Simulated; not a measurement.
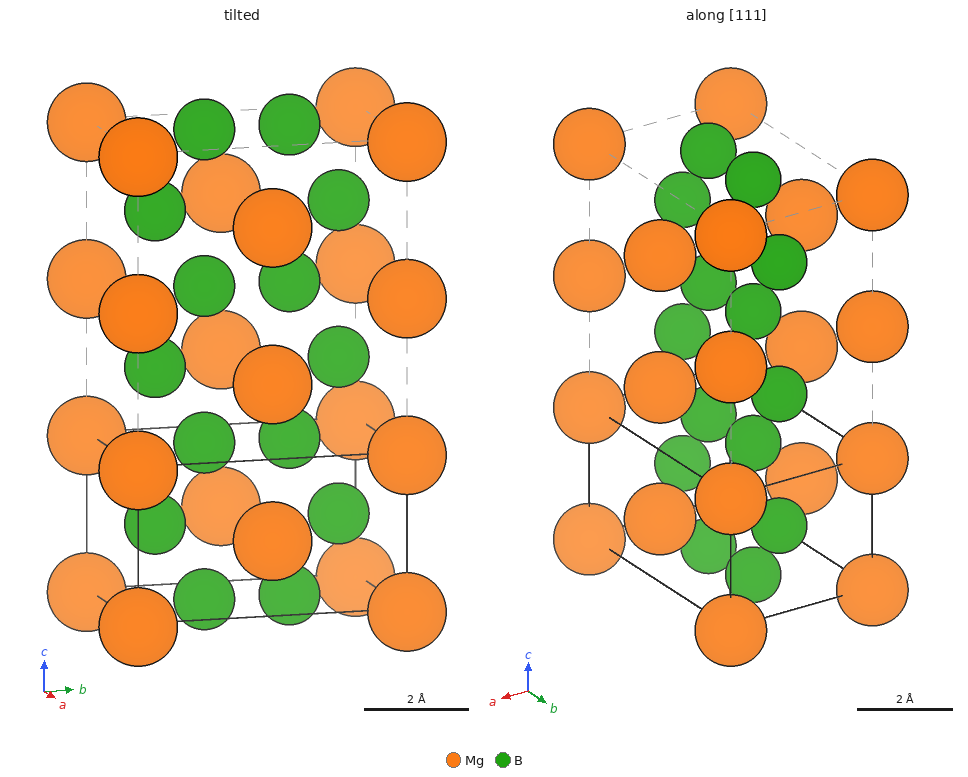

The image is a spheres-only drawing of a crystal, viewed slightly off an axis and along [111]. The structure is repeated 1×1×3 times; solid lines mark one conventional unit cell. Cell: a = 3.599 Å, b = 5.409 Å, c = 3.088 Å, α = 90.00°, β = 90.00°, γ = 90.00°.

The stoichiometry is MgB2. It is base-centred orthorhombic, space group Amm2 (No. 38). Cell content 2 Mg, 4 B; Z = 2. The coordination shell of Mg holds twelve B at about 2.5 to 2.6 Å. The neighbours of B are six Mg and three B (about 2.5 to 2.6 Å to Mg, 1.7 to 1.8 Å to B).

The model was built from a structure as deposited in the Crystallography Open Database. The cell was then strained or its atoms displaced on purpose. It was the input of a calculation with the program.

At this level of theory the cell isn't at rest (stretched, at -4 GPa and force components up to 0.6 eV/Å), so its distances can differ from those at equilibrium, the more so the softer the solid.

Run time: the PBE single point behind this (3 atoms in its input) took 9.7 s on one thread (processor not recorded). Command: `dft run input.yaml --threads 1 --pin off --max-ram 1331MiB --backend cpu --events-out ev --progress --plain --runs-dir out`. The program was a development build.
